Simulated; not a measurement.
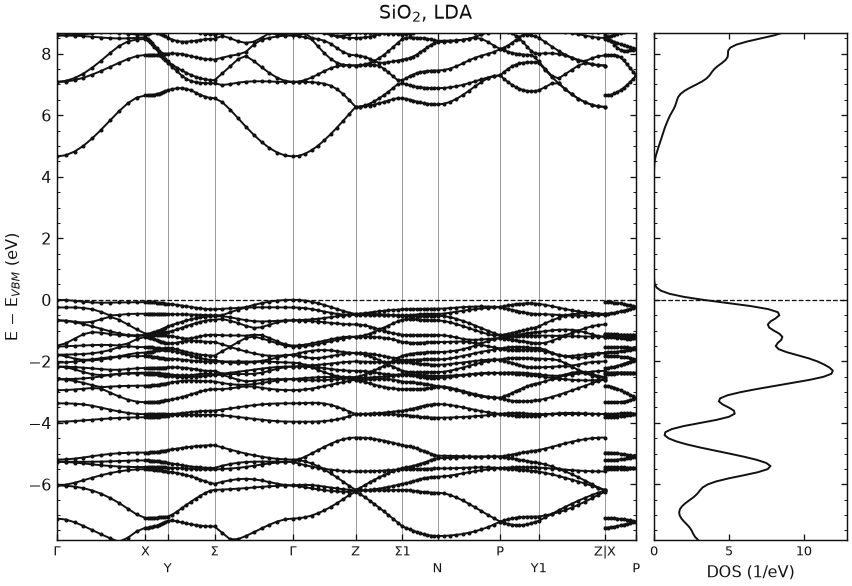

Band structure and density of states. Energies are counted from the top of the valence band. The DOS curve is built from the levels of the k mesh with Gaussians 0.55 eV wide, which also blur the band edges; ripples of that width can come from the mesh.

System: SiO$_{2}$, space group I4_122, 12 atoms in the primitive cell; a = 5.676 Å, c = 11.320 Å (tetragonal axes).

Method: LDA, built-in PAW, no spin polarisation, no spin-orbit coupling, 7×7×7 k mesh, 420 eV cutoff.

Question: Metal, semiconductor or insulator, and what is the gap?

Answer: An insulator. The gap along this path is 4.66 eV and direct: both edges lie at Γ. At X the top valence band lies only 0.08 eV lower.

Question: How much do the top valence band and the lowest conduction band disperse along the path?

Answer: The top valence band spans 0.5 eV and the lowest conduction band 2.6 eV.

Question: How many bands meet at the valence-band top?

Answer: The top valence level at Γ is a single band, not degenerate (spin aside).

Question: What are the direct gaps at Γ, N and Y1?

Answer: The direct gaps are 4.66 eV at Γ, 6.64 eV at N and 6.94 eV at Y1.

Question: Where is the tallest peak of the filled states in the window?

Answer: Within the window shown, the tallest peak of the filled states lies 2.3 eV under the valence-band top, at about 12 states per eV and cell.

The PAW data sets were made with another functional. LDA, GGA and most meta-GGA functionals understate gaps. The cell is at −6 GPa in this functional. The usual form of SiO2 is α-quartz. In reduced coordinates of the cell that was run, X is (0, 0, 0.5), Y is (−0.126, 0.126, 0.5), Σ is (−0.313, 0.313, 0.313), Z is (0.5, 0.5, −0.5), Σ1 is (0.313, 0.687, −0.313), N is (0, 0.5, 0), P is (0.25, 0.25, 0.25) and Y1 is (0.5, 0.5, −0.126).

The LDA band structure behind this (12 atoms in its input) needed 57 s of wall time on 4 threads of Arm Neoverse V2. Command: `dft run input.yaml --threads 4 --pin off --max-ram 11264MiB --backend cpu --events-out ev --progress --plain --runs-dir out`. The host was shared, and the program was a development build.
